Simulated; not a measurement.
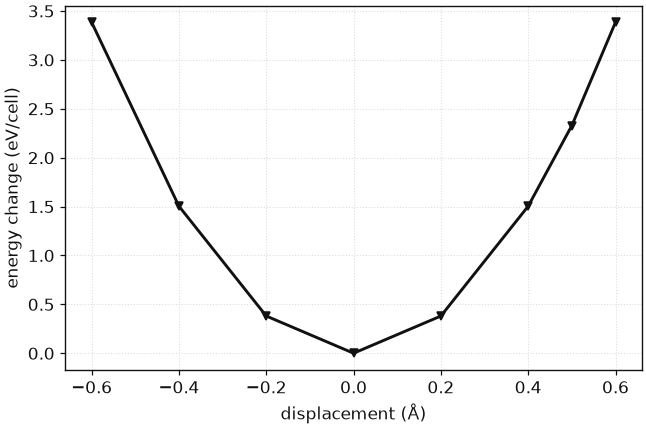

Plotted: energy change against displacement for W, space group Pm-3n (No. 223).

Structure:
```xyz
8
Lattice="5.0530 0.0000 0.0000 0.0000 5.0530 0.0000 0.0000 0.0000 5.0530" Properties=species:S:1:pos:R:3 pbc="T T T"
W     0.0000    0.0000    0.0000
W     2.5265    2.5265    2.5265
W     0.0000    2.5265    1.2633
W     0.0000    2.5265    3.7898
W     1.2633    0.0000    2.5265
W     3.7898    0.0000    2.5265
W     2.5265    3.7898    0.0000
W     2.5265    1.2633    0.0000
```

Calculation: one atom of a crystal moved along a line, all else fixed, by plane-wave density functional theory with PAW datasets, free energies less that of the undisturbed cell, pressure positive in compression; scalar-relativistic. Level: r2SCAN, no spin polarisation.

```
       setting                              value
   wave cutoff                             500 eV
        k mesh                              8×8×8
   occupations                           Gaussian
smearing width                            0.15 eV
       k shift             (0, 0, 0) (mesh steps)
         start                            relaxed
    moved atom                                  1
     direction  (0, 0, 1) (Cartesian unit vector)
```

The points at displacement −0.4, 0.2 and 0.6 follow from computed ones by symmetry.

From this curve and the settings, what does the calculation give for the force along the direction (sum over moved atoms) and pressure at the same points?

The force along the direction (sum over moved atoms) falls from 11.9 eV/Å at displacement −0.6 Å to −11.9 eV/Å at 0.6 Å, and changes sign near 0.0 Å. The pressure goes from 11.7 GPa at displacement −0.6 Å to 11.7 GPa at 0.6 Å, not monotonically, with a low of 0.0 GPa at 0.0 Å.

```tsv
displacement (Å)	force along the direction (sum over moved atoms) (eV/Å)	pressure (GPa)
-0.6	11.9	11.7
-0.4	7.3	5.3
-0.2	3.8	1.3
0.0	0.0	0.0
0.2	-3.8	1.3
0.4	-7.3	5.3
0.5	-9.3	8.1
0.6	-11.9	11.7
```

Time and hardware: 5 of the runs behind this (r2SCAN single point; inputs of 8 atoms) needed 57 s to 4.3 min of wall time each (median 3.1 min), on 2 threads of Intel Xeon at 2.5 GHz (Skylake/Cascade Lake). Launch command: `dft run input.yaml --threads 2 --pin off --max-ram 5120MiB --backend cpu --events-out ev --progress --plain --runs-dir out`. The hosts were shared, and the program was a development build.
